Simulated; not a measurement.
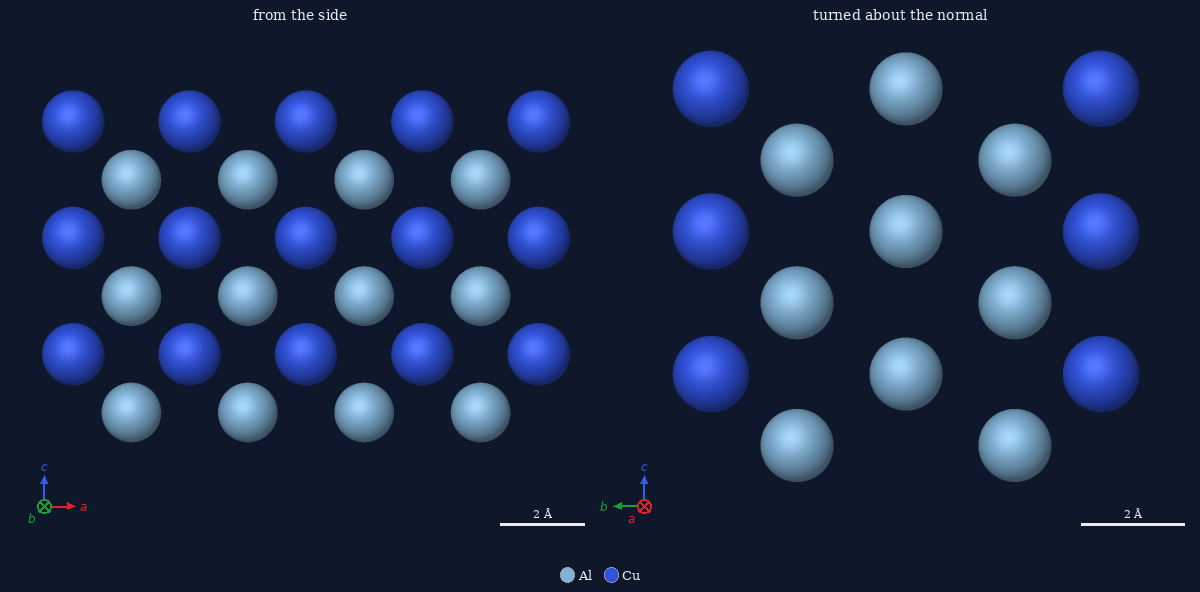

A spheres-only picture of a periodic slab, seen from the side and turned about the normal. The surface normal points up in side views; the vacuum is left out. 4×1 cells are drawn in the plane, with atoms at the edges repeated.

The cell holds 9 Al, 3 Cu.

Give the termination of both faces.

The top face ends in Al and Cu, the bottom face in Al. The faces differ, so the slab can carry a dipole.

Estimate the thickness.

About 7 Å from the lowest to the highest atom.

What is the order of the atomic planes, starting from the top?

Six planes: AlCu / Al / AlCu / Al / AlCu / Al.

Provenance: a structure listed in the Materials Project. The crystal was then opened or pressed together across a cut. It went into a calculation with the program.

At this level of theory the run's own cell isn't at rest (forces up to 0.7 eV/Å), so its distances can differ from those at equilibrium, the more so the softer the solid.

Time and hardware: the PBEsol single point behind this (12 atoms in its input) needed 2.3 min of wall time on 2 threads of Arm Neoverse V2, with a peak memory of 1.6 GiB. The host was shared, and the program was a development build.
